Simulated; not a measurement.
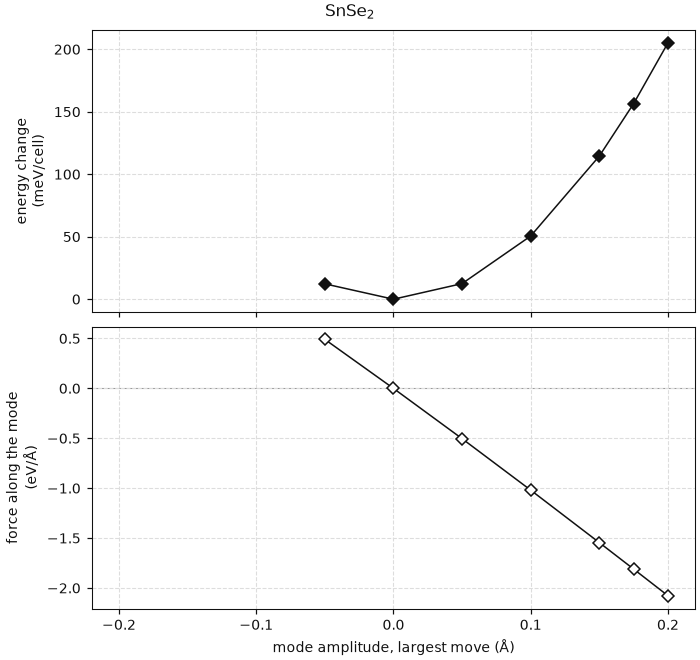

The picture above shows the energy change and force along the mode against mode amplitude for SnSe₂, space group P-3m1 (No. 164).

Structure:
```
CELL_PARAMETERS angstrom
3.81100 0.00000 0.00000
-1.90550 3.30042 0.00000
0.00000 0.00000 6.13700
ATOMIC_POSITIONS crystal
Sn 0.00000 0.00000 0.00000
Se 0.33333 0.66667 0.25000
Se 0.66667 0.33333 0.75000
```

Displacement pattern for amplitude 1 (x, y, z for each atom, in the order of the cell):
```
atom      x      y     z
 Sn1   0.00   0.00  0.00
 Se2   0.71   0.71  0.00
 Se3  -0.71  -0.71  0.00
```

Computed with an electronic-structure code: a normal mode of the cell frozen into a crystal at growing amplitude, by plane-wave density functional theory with PAW datasets, free energies less that of the undisturbed cell; scalar-relativistic. Level: PBE with D3(BJ), no spin polarisation.

- wave cutoff: 420 eV
- k mesh: 12×12×6
- occupations: Gaussian
- smearing width: 0.05 eV
- k shift: (0, 0, 0) (mesh steps)
- start: as given

The points at mode amplitude −0.200 Å, −0.150 Å and −0.100 Å are left out of the plot. What values does the calculation give there?

```
mode amplitude, largest move (Å)  energy change (meV/cell)  force along the mode (eV/Å)
                          -0.200                     191.5                         1.87
                          -0.150                     108.9                         1.43
                          -0.100                      48.9                         0.97
```

Note: reference crystal is not relaxed.

Time and hardware: 10 of the runs behind this (PBE+D3(BJ) single point; inputs of 3 atoms) needed 9.3 to 38 s of wall time each (median 28 s), on 2 threads of Intel Xeon Platinum 8259CL (Skylake/Cascade Lake). Launch command: `dft run input.yaml --threads 2 --pin off --max-ram 5120MiB --backend cpu --events-out ev --progress --plain --runs-dir out`. The hosts were shared, and the program was a development build.
